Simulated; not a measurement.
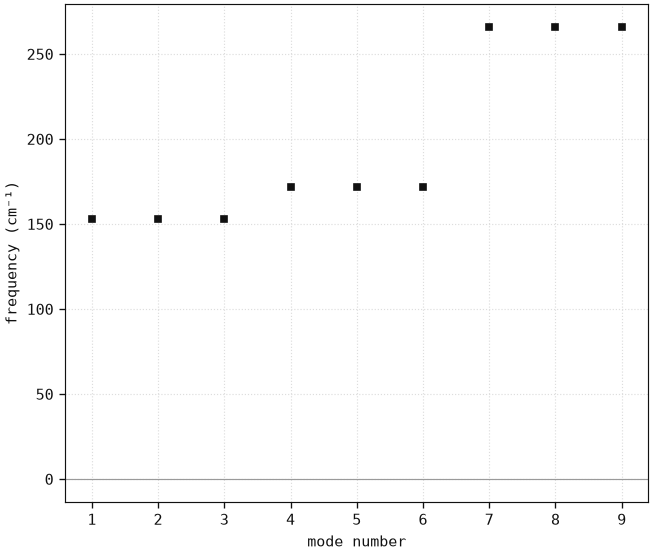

The picture above shows the zone-centre optical phonon frequencies (the three acoustic modes are left out) for Ni₃Ge, space group Pm-3m (No. 221).

Structure:
```
CELL_PARAMETERS angstrom
3.60414 0.00000 0.00000
0.00000 3.60414 0.00000
0.00000 0.00000 3.60414
ATOMIC_POSITIONS crystal
Ni 0.50000 0.00000 0.50000
Ni 0.00000 0.50000 0.50000
Ni 0.50000 0.50000 0.00000
Ge 0.00000 0.00000 0.00000
```

Method: harmonic phonon frequencies at the zone centre with atoms at rest in the given cell, without the long-range term of polar modes, the three translations left out, imaginary frequencies are negative; plane waves with PAW datasets, Γ-centred k mesh. Level: PBE, no spin polarisation.

| setting | value |
| --- | --- |
| wave cutoff | 420 eV |
| k mesh | 12×12×12 |
| occupations | Fermi–Dirac |
| smearing width | 0.15 eV |
| volume relative to the relaxed cell | 1.02 |
| phonon method | linear response |

### What do the frequencies say about stability?

No frequency is imaginary, so the structure is stable to these displacements (zone-boundary modes weren't tested here).

### What is the highest frequency?

The highest mode lies at 266.0 cm⁻¹.

Caveats: metal sensitive to the k mesh; no spin polarisation, a magnetic state may lie lower.

The computed values:

| frequency (cm⁻¹) |
| --- |
| 153.2 |
| 153.2 |
| 153.2 |
| 171.6 |
| 171.6 |
| 171.6 |
| 266.0 |
| 266.0 |
| 266.0 |

Run time: the PBE phonon run behind this took 2.6 min (wall time) on 2 threads of Arm Neoverse V2, with a peak memory of 2.3 GiB. The command was `dft run input.yaml --threads 2 --pin off --max-ram 7168MiB --backend cpu --events-out ev --progress --plain --runs-dir out`. The host was shared with other jobs. The program was a development build.
